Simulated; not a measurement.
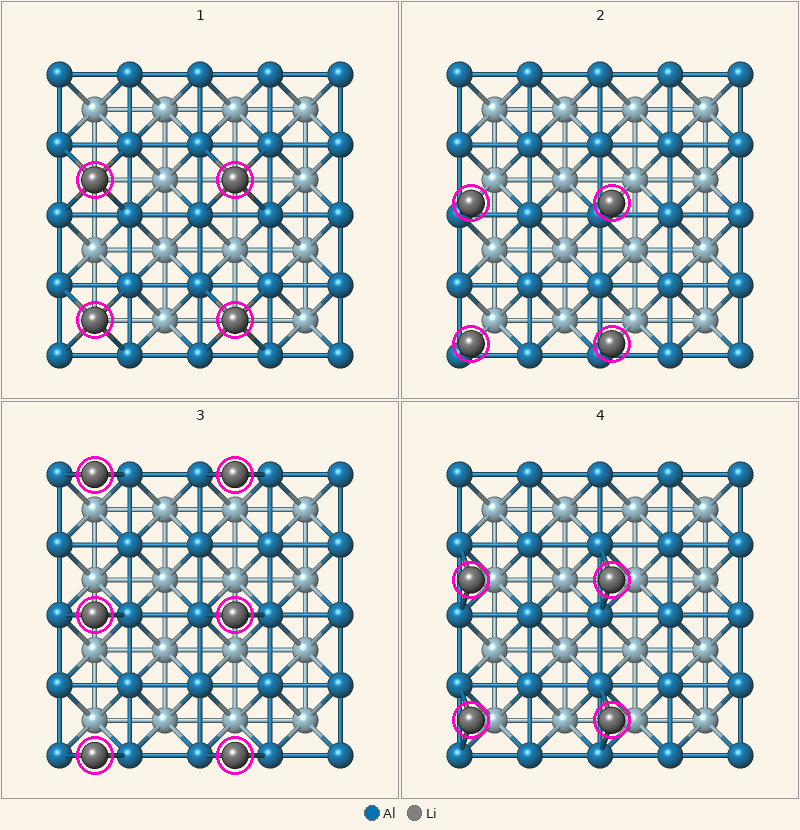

Li on an Al(100) slab cut from the Fm-3m phase, its upper half relaxed before the scan (12 atoms of substrate and one adsorbate in a 2 × 2 cell). Li is moved over the surface cell; relaxed at each place: the height of the adsorbate's atoms; substrate rigid; the origin of the map has the adsorbate above Al9. Places are given modulo a cell vector. The map is drawn in real space over the plane of the surface. The scan uses a 6 × 6 grid; 10 points were computed and 26 follow by symmetry. Places are given in fractions of the 1 × 1 surface cell. Energies are in eV, from the lowest grid point. Theory: DFT PBE, scalar-relativistic, plane waves, PAW. Settings: cutoff 420 eV, k-mesh 5×5×1, gaussian smearing 0.1 eV, no spin polarisation.

The numbered pictures are structures from this grid. Rings mark the moved atoms.

Question: Which is the most stable, and how do the others follow?

Answer: 1, at a fourfold hollow over a second-layer Al atom, (3/6, 3/6) of the cell vectors: 0.00 eV; 4, at (1/6, 3/6) of the cell vectors [nearest 2 Al at 2.61 Å]: 0.30 eV; 3, at a bridge site between two Al atoms, (3/6, 0/6) of the cell vectors: 0.37 eV; 2, at (1/6, 1/6) of the cell vectors [nearest 1 Al at 2.45 Å]: 0.56 eV.

The map, with the structures marked:

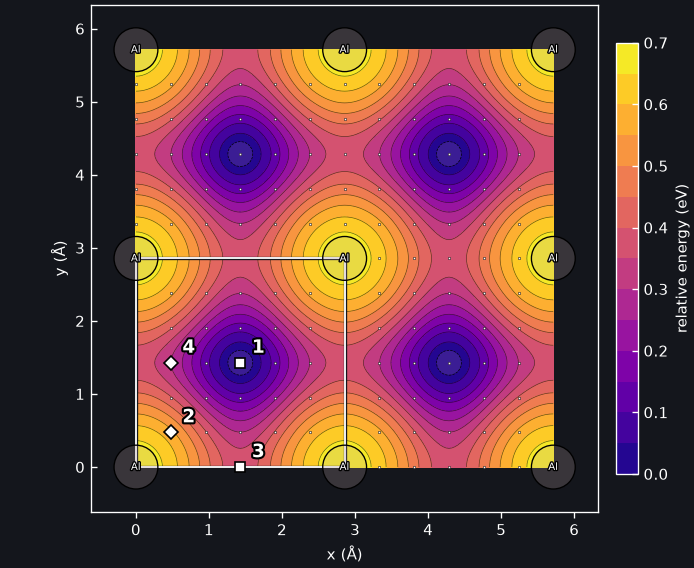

The picture shows filled contours, dots at the grid points, labelled circles for the atoms of the top layer and small ones for the second layer, the outline of one cell of the 2 × 2 shown. Between grid points the surface is interpolated.

PAW datasets: the set soft_1.

Cost: the run behind this (13 atoms in its input) took 5.3 min of wall time on 4 threads of Arm Neoverse N1. Launch command: `dft run input.yaml --threads 4 --pin off --max-ram 12288MiB --backend cpu --events-out ev --progress --plain --runs-dir out`. The host was shared, and the program was a development build.
